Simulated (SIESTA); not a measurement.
## Energy of BP along an even scaling of the cell

System: BP (P6₃mc, 4 atoms in the cell).
Method: Kohn-Sham DFT of a periodic cell, PBEsol, PseudoDojo 0.4 standard, converted to PSML, no spin polarisation (SIESTA 5.4.2).

The 7 runs differ only in the geometry, by an even scaling of the cell at fixed fractional positions. The structure derives from a Materials Project entry.

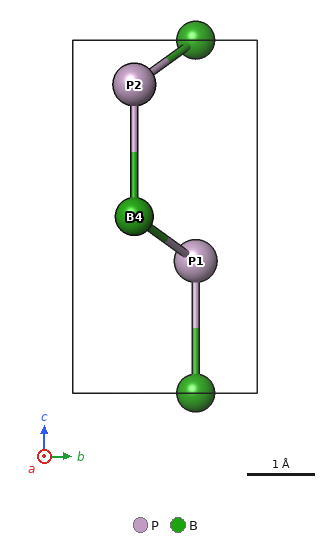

Figure 1. The structure of run 4 (ball-and-stick view of the cell of the calculation, along the a axis; atoms are numbered from 1 in the order of the input). An atom can appear more than once, as a periodic image.

**Input of run 4**
```
SystemName                      BP
SystemLabel                     BP
NumberOfSpecies                 2
NumberOfAtoms                   4
%block ChemicalSpeciesLabel
  1  15 P
  2   5 B
%endblock ChemicalSpeciesLabel

LatticeConstant                 1.0 Ang
%block LatticeVectors
     3.1883156361     0.0000000000     0.0000000000
    -1.5941578181     2.7611623362     0.0000000000
     0.0000000000     0.0000000000     5.2900735300
%endblock LatticeVectors
AtomicCoordinatesFormat         Fractional
%block AtomicCoordinatesAndAtomicSpecies
     0.3333333333     0.6666666667     0.3745926600  1  P
     0.6666666667     0.3333333333     0.8745926600  1  P
     0.3333333333     0.6666666667     0.0004073400  2  B
     0.6666666667     0.3333333333     0.5004073400  2  B
%endblock AtomicCoordinatesAndAtomicSpecies

%block kgrid.MonkhorstPack
   10   0   0  0.0
    0  10   0  0.0
    0   0   5  0.0
%endblock kgrid.MonkhorstPack
XC.Functional                   GGA
XC.Authors                      PBEsol
PAO.BasisSize                   DZP
PAO.EnergyShift                 0.003 Ry
Mesh.Cutoff                     500 Ry
OccupationFunction              FD
ElectronicTemperature           0.05 eV
MaxSCFIterations                120
SCF.MustConverge                false
SCF.Mixer.Method                Pulay
SCF.Mixer.Weight                0.25
SCF.Mixer.History               8
SCF.DM.Tolerance                5.0e-05
SCF.H.Tolerance                 1.0e-03 eV
WriteForces                     true
Charge.Mulliken                 end
```

Command:
```bash
siesta BP.fdf > BP.out 2>&1
```

Run 3 differs from it as follows:
```diff
-     3.1883156361     0.0000000000     0.0000000000
-    -1.5941578181     2.7611623362     0.0000000000
-     0.0000000000     0.0000000000     5.2900735300
+     3.1669168998     0.0000000000     0.0000000000
+    -1.5834584500     2.7426304870     0.0000000000
+     0.0000000000     0.0000000000     5.2545686110
```

**Results, with one run withheld**

```tsv
run	volume per atom (Å³)	free energy per atom, from the lowest run given (meV)	pressure (GPa)	gap on the mesh (eV)
1	10.944	34.32	14.01	0.81
2	11.177	17.20	9.64	0.90
3	11.410	?	?	?
4	11.643	0.57	2.06	1.07
5	11.876	0.00	−1.22	1.13
6	12.108	4.00	−4.22	1.16
7	12.341	12.16	−6.94	1.19
```

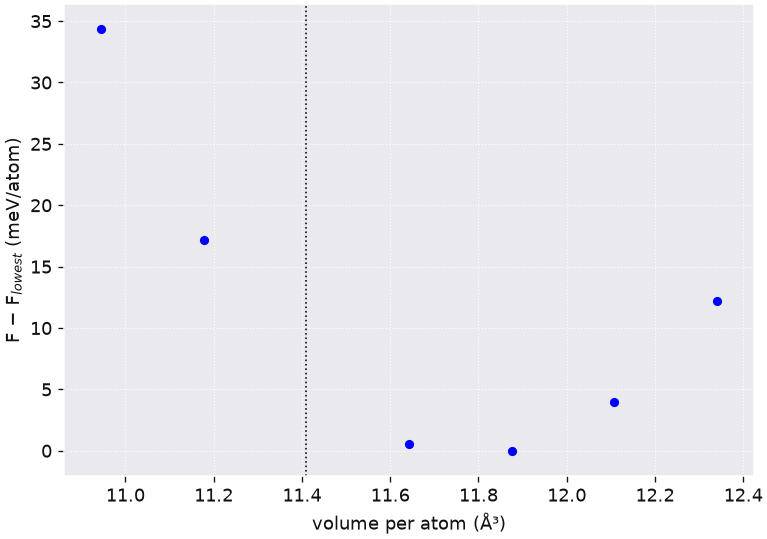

Figure 2. Free energy per atom of the runs given; the dotted line marks run 3.

Fit the runs given and predict run 3.

A cubic polynomial in V^(−2/3) (the Birch–Murnaghan form), fitted to the 6 runs given, misses them by at most 0.01 meV per atom. With x = V^(−2/3) − 0.19443 Å⁻², it reads F = 0.3121 + 977.05 x + 3.642e+05 x² − 2.9408e+05 x³ (meV per atom). At run 3 it gives 6.13 meV per atom, and the run itself gives 6.14. The slope of the fit gives a pressure −dF/dV of 5.66 GPa there, and the run prints 5.66 GPa. The fit has its minimum at 11.786 Å³ per atom, where V d²F/dV² gives 165 GPa. Cell shape and fractional positions are held, so this is the stiffness under even scaling; the relaxed bulk modulus wasn't computed. The gap on the mesh goes, without turning, from 0.81 eV in run 1 to 1.19 eV in run 7; run 3 has 0.99 eV. These are gaps of this functional on this mesh, which can miss the band edges; they aren't the measured gap.

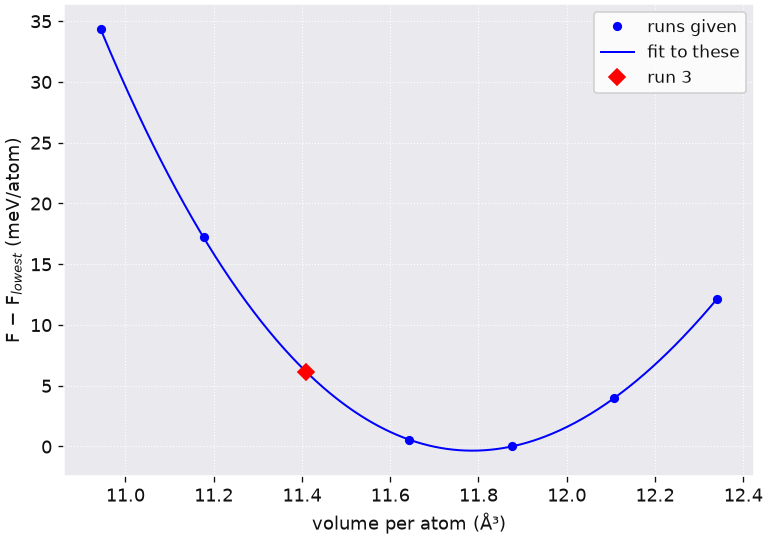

Figure 3. The fit and the withheld run.

**Some lines of the output (run 3)**
```
[...]
outcell: Cell volume (Ang**3)        :     45.6395
stepf: Fermi-Dirac step function
siesta: Etot    =      -536.514173
siesta: FreeEng =      -536.514173
        iscf     Eharris(eV)        E_KS(eV)     FreeEng(eV)     dDmax    Ef(eV) dHmax(eV)
siesta: E_KS(eV) =             -537.5958
siesta: E_KS - E_eggbox =      -537.5958
siesta: Etot    =      -537.595841
siesta: FreeEng =      -537.595842
siesta:         Fermi =      -5.148826
siesta: Cell volume =         45.639516 Ang**3
    Orbital volume contribution        =           3.535341 eV
```

Notes: Points of doubt noted for this run: mulliken charges of long orbitals. With a small basis of atomic orbitals these values can differ much from converged plane-wave results.

Run times: 7 timed runs behind this (PBEsol single point; inputs of 4 atoms) needed 58 to 67 s of wall time each (median 61 s), on one thread of Arm Neoverse V2. Launch command of the longest: `siesta < BP.fdf > BP.out 2>&1`. The hosts were shared with other jobs.
